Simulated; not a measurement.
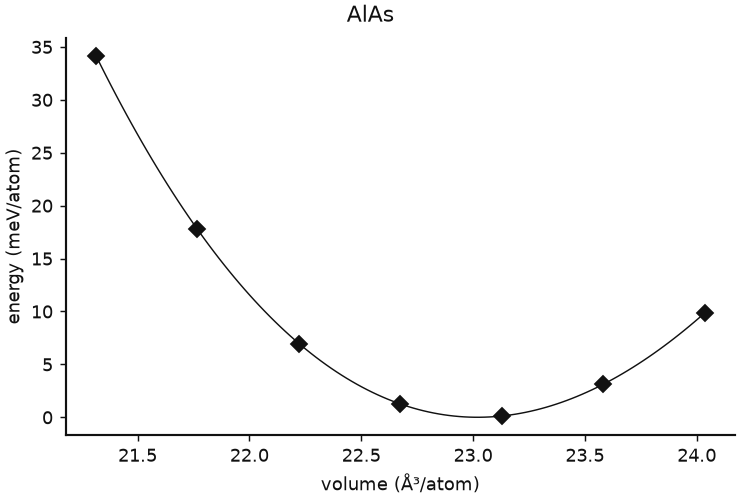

Plotted: energy against volume for AlAs, space group F-43m (No. 216).

Structure:
```yaml
crystal:
  lattice:
    - [0.00000, 2.83040, 2.83040]
    - [2.83040, 0.00000, 2.83040]
    - [2.83040, 2.83040, 0.00000]
  atoms:
    - { symbol: As, position: [0.75000, 0.75000, 0.75000] }
    - { symbol: Al, position: [0.00000, 0.00000, 0.00000] }
```

Calculation: plane-wave DFT, no spin polarisation; energies at scaled volumes of the given cell, shape and fractions fixed, counted from the fit's minimum, third-order Birch-Murnaghan fit. Level: HSE06.

```csv
setting,value
k mesh,4×4×4
occupations,Fermi–Dirac
smearing width,0.05 eV
potentials,built-in PAW
wave cutoff,420 eV
density cutoff,1680 eV
```

This calculation gives: equilibrium volume 23.02 Å³/atom and bulk modulus 75.9 GPa.

Now the level changes from HSE06 to r2SCAN0. The second calculation uses wave cutoff 500.0 eV and k mesh 4×4×4. How do these quantities change?

The equilibrium volume falls from 23.02 to 22.68 Å³/atom (−1.5 %) and the bulk modulus rises from 75.9 to 81.0 GPa (+6.7 %).

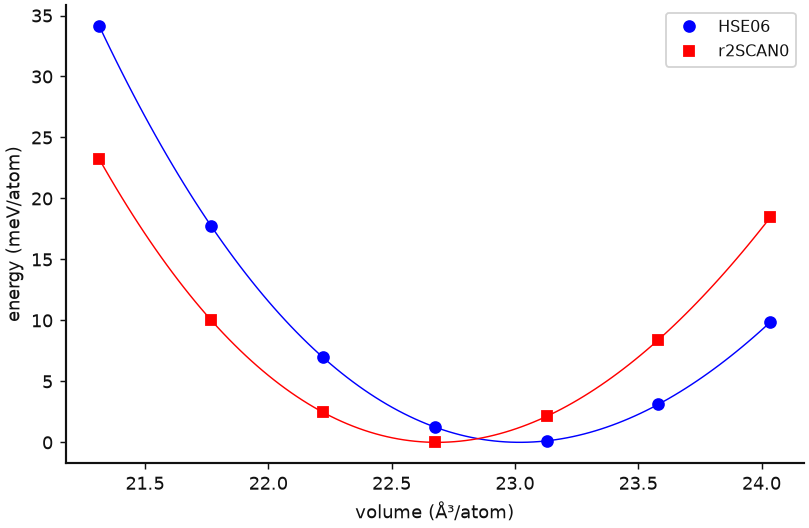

The two results together.

For both, limits of the calculation: coarse k mesh.

V0 and the bulk modulus come from third-order Birch–Murnaghan fits.

Wall time of the runs with 2 atoms in the input: HSE06 single point (7 runs), 6.2 to 6.9 s each; r2SCAN0 single point (7 runs), 10 to 13 s each; HSE06 equation of state, 46 s; r2SCAN0 equation of state, 78 s. They ran on 2 threads of Arm Neoverse V2 or Intel Xeon Platinum 8488C (Sapphire Rapids). Each time covers all that its run computed. The hosts were shared, so the times are rough. The program was a development build.
